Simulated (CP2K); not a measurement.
## Energy of NaI along an even scaling of the cell

System: NaI (Fm-3m, 2 atoms in the cell).
Method: Kohn-Sham DFT of a periodic cell, PBEsol, GTH-PBE with UZH-TZVP basis, no spin polarisation (CP2K 2026.2).

The 6 runs differ only in the geometry, by an even scaling of the cell at fixed fractional positions. The structure derives from an entry of the Crystallography Open Database.

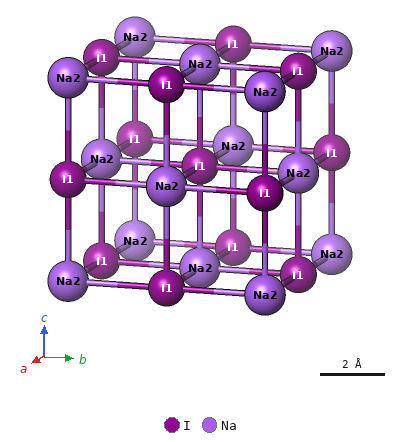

Figure 1. The structure of run 4 (ball-and-stick view of the cell 4 times as large as that of the calculation, set on its symmetry axes, seen slightly off an axis; atoms are numbered from 1 in the order of the input).

## Input of run 4
```
&GLOBAL
  PROJECT nai_eos
  RUN_TYPE ENERGY_FORCE
  PRINT_LEVEL LOW
&END GLOBAL
&FORCE_EVAL
  METHOD QS
  STRESS_TENSOR ANALYTICAL
  &DFT
    BASIS_SET_FILE_NAME BASIS_MOLOPT_UZH
    POTENTIAL_FILE_NAME POTENTIAL_UZH
    WFN_RESTART_FILE_NAME previous-RESTART.kp
    &MGRID
      CUTOFF 1350
      REL_CUTOFF 60
      NGRIDS 5
    &END MGRID
    &QS
      METHOD GPW
      EPS_DEFAULT 1.0E-9
    &END QS
    &KPOINTS
      SCHEME MONKHORST-PACK 7 7 7
      GAMMA_CENTERED T
      SYMMETRY T
      SYMMETRY_BACKEND SPGLIB
    &END KPOINTS
    &SCF
      SCF_GUESS RESTART
      EPS_SCF 1.0E-6
      MAX_SCF 100
      ADDED_MOS 10
      CHOLESKY OFF
      EPS_EIGVAL 1.0E-7
      &DIAGONALIZATION ON
        ALGORITHM STANDARD
      &END DIAGONALIZATION
      &MIXING ON
        METHOD BROYDEN_MIXING
        ALPHA 0.4
        BETA 1.5
        NBUFFER 8
      &END MIXING
      &SMEAR ON
        METHOD FERMI_DIRAC
        ELECTRONIC_TEMPERATURE [K] 1160.452
      &END SMEAR
    &END SCF
    &XC
      &XC_FUNCTIONAL
        &GGA_X_PBE_SOL
        &END GGA_X_PBE_SOL
        &GGA_C_PBE_SOL
        &END GGA_C_PBE_SOL
      &END XC_FUNCTIONAL
    &END XC
    &PRINT
      &KPOINTS ON
      &END KPOINTS
      &MULLIKEN ON
      &END MULLIKEN
      &MO ON
        ENERGIES T
        OCCUPATION_NUMBERS T
        &EACH
          QS_SCF 0
        &END EACH
        ADD_LAST NUMERIC
      &END MO
    &END PRINT
  &END DFT
  &SUBSYS
    &CELL
      ABC 4.6072726552 4.6072726551 4.6072726551
      ALPHA_BETA_GAMMA 59.9999999997 60.0000000007 60.0000000007
      PERIODIC XYZ
    &END CELL
    &COORD
      I   4.6072726551 2.6600101077 1.8809111851
      Na  0.0000000000 0.0000000000 0.0000000000
    &END COORD
    &KIND I
      BASIS_SET TZVP-MOLOPT-PBE-GTH-q7
      POTENTIAL GTH-PBE-q7
    &END KIND
    &KIND Na
      BASIS_SET TZVP-MOLOPT-PBE-GTH-q9
      POTENTIAL GTH-PBE-q9
    &END KIND
    &PRINT
      &ATOMIC_COORDINATES ON
      &END ATOMIC_COORDINATES
      &CELL ON
      &END CELL
    &END PRINT
  &END SUBSYS
  &PRINT
    &FORCES ON
    &END FORCES
    &STRESS_TENSOR ON
    &END STRESS_TENSOR
  &END PRINT
&END FORCE_EVAL
```

Command:
```bash
OMP_NUM_THREADS=1 cp2k.psmp -i nai_eos.inp -o nai_eos.out
```

Run 5 has the same physical settings and fractional positions; its lattice vectors (Å) are:
```
   4.637191    0.000000    0.000000
   2.318595    4.015925    0.000000
   2.318595    1.338642    3.786250
```

## Results, with one run withheld

| run | volume per atom (Å³) | free energy per atom, from the lowest run given (meV) | pressure (GPa) | gap on the mesh (eV) |
| --- | --- | --- | --- | --- |
| 1 | 31.865 | 4.85 | 1.07 | 3.60 |
| 2 | 32.543 | 1.26 | 0.64 | 3.54 |
| 3 | 33.221 | 0.00 | 0.25 | 3.49 |
| 4 | 34.577 | 0.73 | −0.40 | 3.39 |
| 5 | 35.255 | ? | ? | ? |
| 6 | 35.933 | 6.32 | −0.91 | 3.30 |

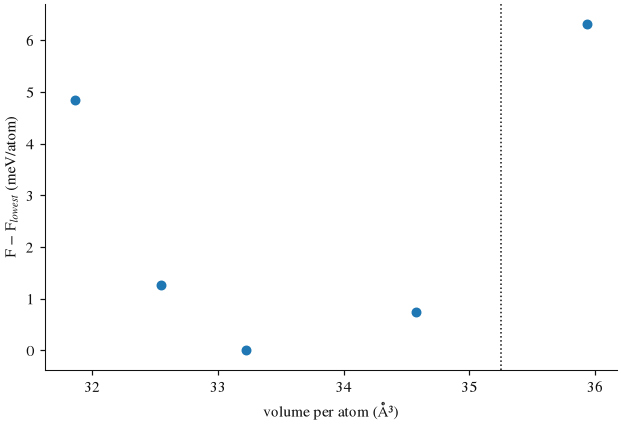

Figure 2. Free energy per atom of the runs given; the dotted line marks run 5.

Estimate the energy of run 5 from the others.

A cubic polynomial in V^(−2/3) (the Birch–Murnaghan form), fitted to the 5 runs given, misses them by at most 0.19 meV per atom. With x = V^(−2/3) − 0.09608 Å⁻², it reads F = −0.44077 + 84.261 x + 4.1107e+05 x² + 4.0132e+06 x³ (meV per atom). At run 5 it gives 3.06 meV per atom, and the run itself gives 2.99. The slope of the fit gives a pressure −dF/dV of −0.66 GPa there, and the run prints −0.67 GPa. The fit has its minimum at 33.632 Å³ per atom, where V d²F/dV² gives 16 GPa: the bulk modulus at this level, since symmetry fixes the shape and the positions. The gap on the mesh goes, without turning, from 3.60 eV in run 1 to 3.30 eV in run 6; run 5 has 3.34 eV. These are gaps of this functional on this mesh, which can miss the band edges; they aren't the measured gap.

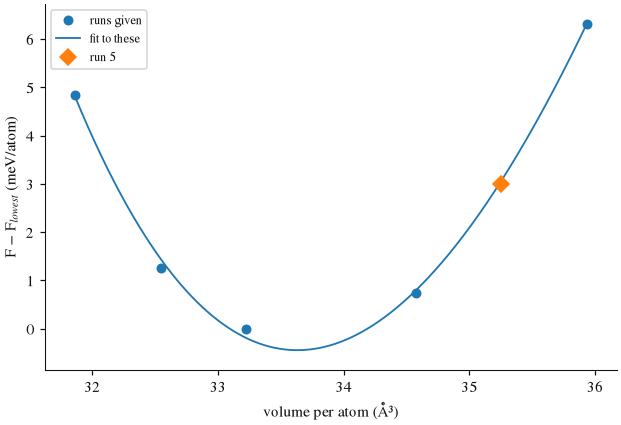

Figure 3. The fit and the withheld run.

## Some lines of the output (run 5)
```
[...]
 CELL| Volume [angstrom^3]:                                            70.509870
 CELL_REF| Volume [angstrom^3]:                                        70.509870
                        Smear method:                                FERMI_DIRAC
  Step     Update method      Time    Convergence         Total energy    Change
  Fermi energy:                                                 0.08669788458565
  Total energy:                                               -59.32597724622259
  Total energy (extrapolated to T->0):                        -59.32597724608896
 MO| E(Fermi):            0.086698 a.u.          2.359169 eV
```

Cost: 6 timed runs behind this (PBEsol single point; inputs of 2 atoms) took 29 to 36 s of wall time each (median 32 s), on one thread of Intel Xeon Platinum 8488C (Sapphire Rapids). The hosts were shared with other jobs, which can slow a run.
